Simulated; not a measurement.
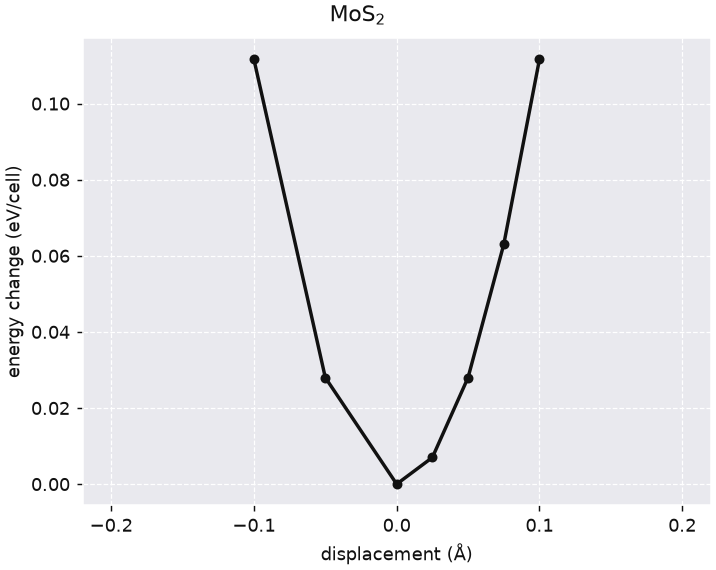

Plotted: energy change against displacement for MoS₂, space group P-3m1 (No. 164).

Structure:
```yaml
crystal:
  lattice:
    - [3.14118, 0.00000, 0.00000]
    - [-1.57059, 2.72035, 0.00000]
    - [0.00000, 0.00000, 6.12471]
  atoms:
    - { symbol: Mo, position: [0.00000, 0.00000, 0.50000] }
    - { symbol: S, position: [0.33333, 0.66667, 0.24106] }
    - { symbol: S, position: [0.66667, 0.33333, 0.75894] }
```

How it was computed, with an electronic-structure code: all atoms of one element of a crystal moved along a line, all else fixed, by plane-wave density functional theory with PAW datasets, free energies less that of the undisturbed cell; scalar-relativistic. Level: PBEsol, no spin polarisation.

- wave cutoff: 420 eV
- k mesh: 18×18×8
- occupations: Gaussian
- smearing width: 0.15 eV
- k shift: (0, 0, 0) (mesh steps)
- start: relaxed
- moved element: S
- direction: (0, 0, 1) (Cartesian unit vector)

The points at displacement −0.15, −0.05, 0.1 and 0.2 follow from computed ones by symmetry.

The points at displacement −0.200 Å, −0.150 Å, 0.125 Å, 0.150 Å, 0.175 Å and 0.200 Å are left out of the plot. What values does the calculation give there?

```tsv
displacement (Å)	energy change (eV/cell)
-0.200	0.4389
-0.150	0.2494
0.125	0.1739
0.150	0.2494
0.175	0.3378
0.200	0.4389
```

Time and hardware: 9 of the runs behind this (PBEsol single point; inputs of 3 atoms) needed 12 to 22 s of wall time each (median 21 s), on one thread of Arm Neoverse V1. Launch command: `dft run input.yaml --threads 1 --pin off --max-ram 2560MiB --backend cpu --events-out ev --progress --plain --runs-dir out`. The hosts were shared, so the times are rough. The program was a development build.
